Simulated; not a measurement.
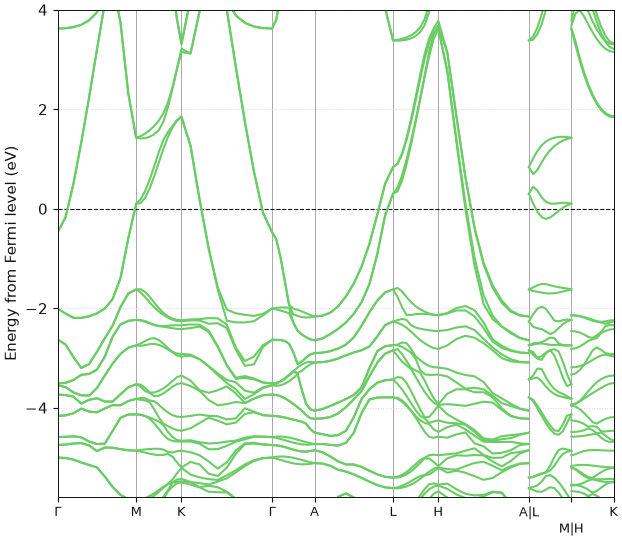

Band structure. Energies are counted from the Fermi level.

Question: Which system does the plot belong to?
A. MnHg, space group Pm-3m, 4 atoms in the cell, MnHg type; PBE
B. EuZn, space group Pm-3m, 2 atoms in the cell, CsCl type; PBE+U
C. AgAu, space group P-6m2 (No. 187), 2 atoms in the cell, AgAu type; PBEsol+SOC

Answer: C. A metal: 4 spinor bands cross the Fermi level along this path (the two partners of a degenerate pair count as two). At Γ the nearest levels lie 0.47 eV below and 3.62 eV above the Fermi level. A hexagonal (primitive) lattice: the path Γ–M–K–Γ–A–L–H–A|L–M|H–K runs through the special points of its Brillouin zone.

Computed with an electronic-structure code: DFT PBEsol, spin-orbit coupling, plane waves, PAW, 10×10×6 k mesh, 420 eV cutoff, Gaussian smearing of 0.05 eV.

The cell is at −6 GPa in this functional.

Cost: 3 timed runs behind this (inputs of 2 to 4 atoms) needed 45 s to 3.4 min of wall time each, on 4 threads of Arm Neoverse V1 or Intel Xeon Platinum 8259CL (Skylake/Cascade Lake). The hosts were shared, and the program was a development build.
